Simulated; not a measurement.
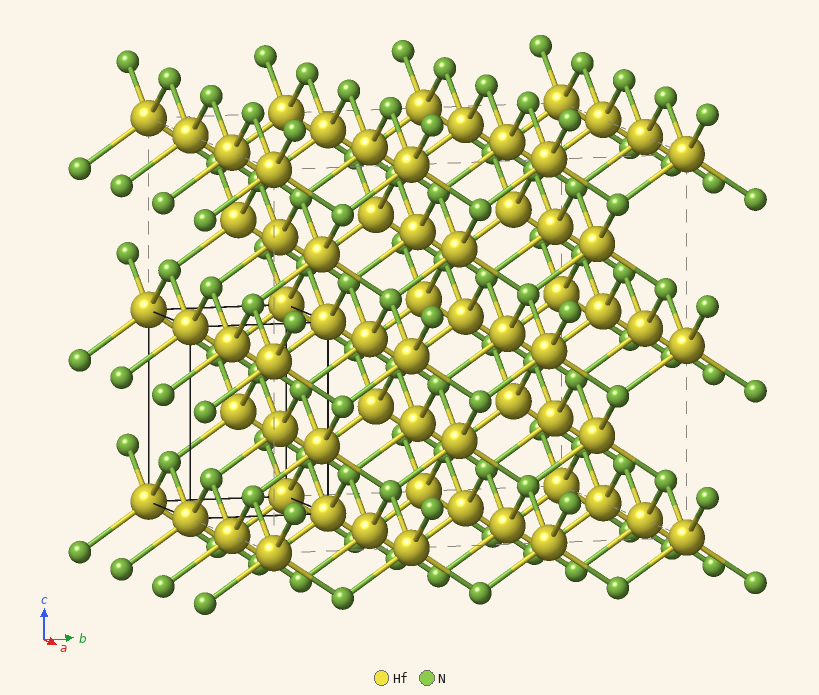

The crystal in a ball-and-stick representation, seen from a general direction. The conventional unit cell (solid box) is repeated to 3×3×2 cells. Some atoms of the next cells are drawn as well. Cell: a = 3.472 Å, b = 3.472 Å, c = 4.664 Å, α = 90.00°, β = 90.00°, γ = 90.00°.

Caption:

- Formula: HfN.
- The lattice is body-centred tetragonal and the space group I-4m2 (No. 119).
- The cell has 4 atoms, namely 2 Hf, 2 N.
- The neighbours of Hf are four N in a tetrahedral arrangement at about 2.1 Å. The neighbours of N are four Hf in a tetrahedral arrangement at about 2.1 Å. Some metal-metal contacts may not be counted.
- The bonds build a three-dimensional framework.

The model was built from a structure listed in the Materials Project. The cell was then strained or its atoms displaced on purpose. It was run through an electronic-structure code as a DFT input.

At this level of theory the run's own cell isn't at rest (compressed, at 5 GPa), so its distances can differ from those at equilibrium, the more so the softer the solid.

Run time: the PBEsol single point behind this (2 atoms in its input) took 20 s on one thread of Intel Xeon at 2.7 GHz, with a peak memory of 0.5 GiB. The command was `dft run input.yaml --threads 1 --pin off --max-ram 2560MiB --backend cpu --events-out ev --progress --plain --runs-dir out`. The host was shared, and the program was a development build.
